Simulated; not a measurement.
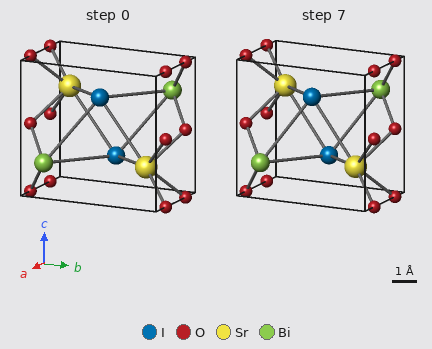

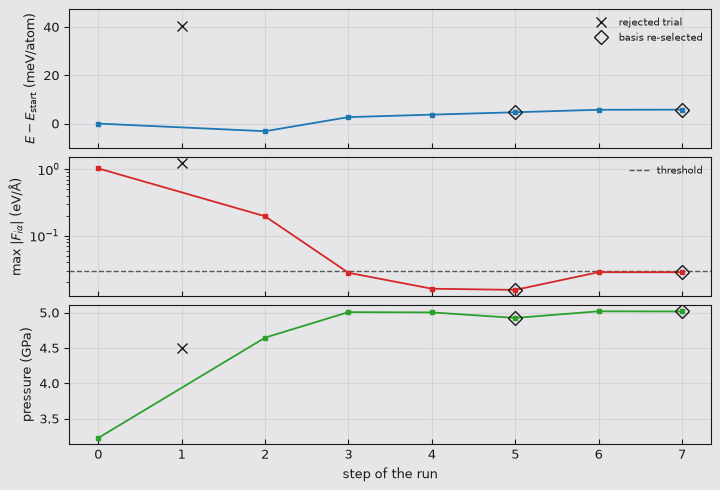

First and last geometry of a relaxation of a crystal of SrBiIO$_{2}$ (set up in Cmcm), with the history of the run. The picture is a ball-and-stick view of the cell of the calculation, seen slightly off an axis.

The start goes back to a measured structure.

Theory: DFT, PAW plane waves, PBE. Set-up: plane-wave cutoff 420 eV; k-point mesh 4 × 4 × 4; occupations fermi dirac; smearing width 0.1186 eV; no spin polarisation; cell and atoms relaxed; force threshold 0.03 eV/Å; at most 60 steps.

**Did the run converge, and what did it change?**

It converged. Over 4 accepted moves (7 points after the start) the energy rises by 5.8 meV per atom. With the target pressure of 5 GPa, the enthalpy E + pV changes by −25.4 meV per atom. Largest force component: 1 eV/Å at the start, 0.028 eV/Å at the end. Pressure: 3.23 GPa at the start and 5.02 GPa at the end. The line search rejected the trial step at point 1 of the run, counted from 0. At 2 points the geometry stayed and the basis and grid were re-selected for the new cell (energy shift of 1.0 meV per atom at most each time). The largest moves relative to the cell, 0.077 Å, are those of O atoms. Largest moves by element: O 0.077 Å, Bi 0.071 Å, Sr 0.035 Å, I 0.018 Å. Cell: a 5.834 → 5.818 Å (−0.3 %), b 7.329 → 7.041 Å (−3.9 %), c 5.699 → 5.724 Å (+0.4 %), γ 66.5° → 65.6°. Volume −4.5 %. Near-neighbour distances that change, for instance: Bi–I 3.753 → 3.635 Å, Bi–I 3.711 → 3.608 Å, I–Sr 3.629 → 3.534 Å, I–Sr 3.487 → 3.435 Å. Bond angles that change, for instance: O–Bi–O 79.4° → 75.5°, Bi–O–Bi 100.6° → 104.5°, Sr–I–Sr 107.0° → 110.8°. The space group stays Cmcm (No. 63). The run took 120 s on 2 threads of Arm Neoverse V2, on a shared host, peak memory 0.69 GiB.

| step | E − E(0), meV/atom | largest force component, eV/Å | pressure, GPa | volume, Å³/atom | note |
| --- | --- | --- | --- | --- | --- |
| 0 | 0.00 | 1.0324 | 3.23 | 22.354 |  |
| 1 | 40.56 | 1.2353 | 4.50 | 21.351 | rejected |
| 2 | -3.16 | 0.1966 | 4.65 | 21.695 |  |
| 3 | 2.67 | 0.0278 | 5.01 | 21.428 |  |
| 4 | 3.70 | 0.0160 | 5.00 | 21.390 |  |
| 5 | 4.69 | 0.0154 | 4.93 | 21.390 | same geometry, new basis |
| 6 | 5.71 | 0.0284 | 5.02 | 21.355 |  |
| 7 | 5.77 | 0.0283 | 5.02 | 21.355 | same geometry, new basis |
